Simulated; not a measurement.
The calculation's input:

```
crystal:
  lattice:
    - [5.6093997872, 0.0, 0.0]
    - [-2.8046998936, 4.8578827157, 0.0]
    - [0.0, 0.0, 13.7401672418]
  atoms:
    - { symbol: O, position: [1.0, 0.5, 0.0] }
    - { symbol: Ti, position: [0.3333333333, 0.6666666667, 0.0833333333] }
    - { symbol: Ti, position: [0.0, 0.0, 0.25] }
    - { symbol: Ti, position: [0.6666666667, 0.3333333333, 0.4166666667] }
    - { symbol: Pb, position: [0.0, 0.0, 0.0] }
    - { symbol: Pb, position: [0.6666666667, 0.3333333333, 0.1666666667] }
    - { symbol: Pb, position: [0.3333333333, 0.6666666667, 0.3333333333] }
    - { symbol: O, position: [0.5, 0.5, 0.0] }
    - { symbol: O, position: [0.8333333333, 0.1666666667, 0.3333333333] }
    - { symbol: O, position: [0.1666666667, 0.8333333333, 0.1666666667] }
    - { symbol: O, position: [0.5, 0.0, 0.0] }
    - { symbol: O, position: [0.1666666667, 0.3333333333, 0.1666666667] }
    - { symbol: O, position: [0.8333333333, 0.6666666667, 0.3333333333] }
    - { symbol: O, position: [0.6666666667, 0.8333333333, 0.1666666667] }
    - { symbol: O, position: [0.3333333333, 0.1666666667, 0.3333333333] }
    - { symbol: Ti, position: [0.3333333333, 0.6666666667, 0.9166666667] }
    - { symbol: Ti, position: [0.0, 0.0, 0.75] }
    - { symbol: Ti, position: [0.6666666667, 0.3333333333, 0.5833333333] }
    - { symbol: Pb, position: [0.6666666667, 0.3333333333, 0.8333333333] }
    - { symbol: Pb, position: [0.3333333333, 0.6666666667, 0.6666666667] }
    - { symbol: O, position: [0.8333333333, 0.1666666667, 0.6666666667] }
    - { symbol: O, position: [0.1666666667, 0.8333333333, 0.8333333333] }
    - { symbol: O, position: [0.1666666667, 0.3333333333, 0.8333333333] }
    - { symbol: O, position: [0.8333333333, 0.6666666667, 0.6666666667] }
    - { symbol: O, position: [1.0, 0.5, 0.5] }
    - { symbol: O, position: [0.6666666667, 0.8333333333, 0.8333333333] }
    - { symbol: O, position: [0.3333333333, 0.1666666667, 0.6666666667] }
    - { symbol: Pb, position: [1.0, 1.0, 0.5] }
    - { symbol: O, position: [0.5, 0.5, 0.5] }
    - { symbol: O, position: [0.5, 1.0, 0.5] }
basis:
  ecutwfc: 420
kpoints:
  mp_grid: { grid: [6, 6, 2] }
hamiltonian:
  xc: pbe
scf:
  occupations: { method: gaussian, width: 0.05 }
output:
  forces: true
  stress: true
  eigenvalues: true
  populations: true
  write_density: true
  write_potential: true
  elf: true
  volumetric_format: npy
relax:
  adjacent_minimum: "off"
  f_tol: 0.02
  max_steps: 60
  cell: { fix: [a, b, alpha, beta, gamma], stress_tol: 0.1 }
```

Launched as:

```sh
dft run input.yaml --threads 4 --pin off --max-ram 11264MiB --backend cpu --events-out ev --progress --plain --runs-dir out
```

The fields are those of the run's last geometry, not of the input's.

Computed pressure about 2 GPa in this cell; computed without spin polarisation.

Theory: DFT PBE, scalar-relativistic, plane waves, PAW.

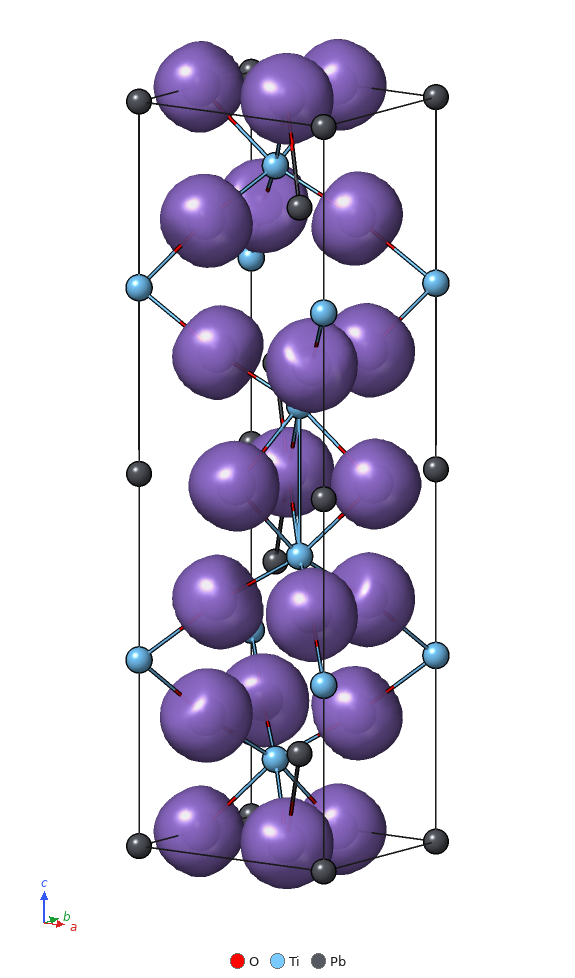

TiPbO3 (interface cell). Isosurface of the ELF at 0.7 (purple), seen slightly off an axis. Core shells and regions of very low density are left out. Sticks mark near contacts.

In a PAW calculation such maps are meaningful between the atoms, not at the nuclei.

**Identify the bonds, lone pairs and shells in this picture.**

The surface consists of 18 regions wrapped around O (the valence shell of each), counted in one cell of 30 atoms. Regions shared between cells count once. Along the contacts the grid gives the following. Ti–O (1.89 Å): the ELF peaks at about 0.80 in the valence shell of O, 0.6 Å from its nucleus, and is about 0.20 at the midpoint; no shared electron pair shows on this line. Pb–O (2.54 Å): the ELF is about 0.15 at the midpoint: no shared electron pair shows on this line.

**Does the calculation give a band gap?**

It is gapped, with a Kohn–Sham gap of 1.9 eV on the k-point mesh (the band edges may lie off the mesh, which would make the gap smaller).

A run of the PBE cell relaxation behind this (30 atoms in its input) needed 4.6 min of wall time on 4 threads of Intel Xeon Platinum 8259CL (Skylake/Cascade Lake), with a peak memory of 2 GiB. The host was shared, and the program was a development build.
